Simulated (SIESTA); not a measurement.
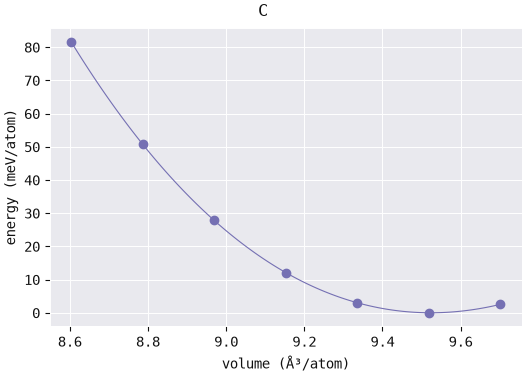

The picture above shows the energy against volume for C, space group C2/m (No. 12).

Starting cell:
```xyz
2
Lattice="2.1273 -1.2283 0.0000 2.1273 1.2283 0.0000 -1.3791 0.0000 3.5028" Properties=species:S:1:pos:R:3 pbc="T T T"
C    -0.6699    0.0000    3.5025
C     3.5455    0.0000    0.0003
```

Calculation (SIESTA 5.4.2): DFT in numerical atomic orbitals with pseudopotentials, no spin polarisation; energies at scaled volumes of the given cell, shape and fractions fixed, counted from the fit's minimum, third-order Birch-Murnaghan fit. Level: PBEsol.

| setting | value |
| --- | --- |
| k mesh | 13×13×8 |
| occupations | Fermi–Dirac |
| smearing width | 0.05 eV |
| potentials | PseudoDojo 0.4 standard, converted to PSML, two zetas on semicore shells |
| program settings | basis DZP, mesh cutoff 500 Ry |

The numbers behind the figure:

```tsv
volume (Å³/atom)	energy (meV/atom)
8.6036	81.62
8.7866	50.77
8.9697	27.82
9.1527	12.09
9.3358	3.03
9.5188	0.01
9.7019	2.53
```

Caveats: mulliken charges mean little with such far-reaching orbitals; the atomic fractions, and in a volume scan the shape, are frozen while scaling, which makes layered, chain and framework solids too stiff.

Timing: the PBEsol equation of state behind this (2 atoms in its input) took 3.1 min of wall time on one thread of Arm Neoverse V1. The host was shared with other jobs, which can slow a run.
